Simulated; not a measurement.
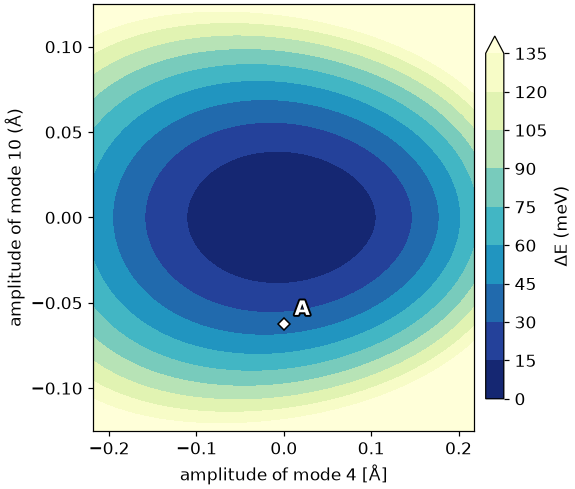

InSe (C2/m, No. 12; 4 atoms in the cell). 
- The energy is mapped over two normal modes frozen in (zone-centre modes of the 4-atom cell of this scan).
- First axis: amplitude of mode 4 (48 cm⁻¹), largest displacement. Second axis: amplitude of mode 10 (165 cm⁻¹), largest displacement.
- Nothing is relaxed (the cell and all other modes fixed).
- The grid has 5 × 5 points; 15 points were computed and 10 follow by symmetry.
- Points are written as (first, second).
- Energies are in meV per cell, from the lowest grid point.
- All numbers below come from DFT LDA, scalar-relativistic, plane waves, PAW. Settings: cutoff 420 eV, k-mesh 10×10×8 in the order of the run's cell vectors, gaussian smearing 0.05 eV, no spin polarisation.

Drawn: filled contours, one colour for all values above the top of the scale, the point A. Between grid points the surface is interpolated.

### Which way does the force act at A, and how strong is it?

A, at (0.000 Å, −0.062 Å), is not a stationary point. The computed force is 45 meV for each Å towards smaller values of the first coordinate and 1200 meV for each Å towards larger values of the second coordinate.

PAW datasets: the set soft_1.

The run behind this (4 atoms in its input) took 19 min on 2 threads of Arm Neoverse N1. The command was `dft run input.yaml --threads 2 --pin off --max-ram 4096MiB --backend cpu --events-out ev --progress --plain --runs-dir out`. The host was shared, and the program was a development build.
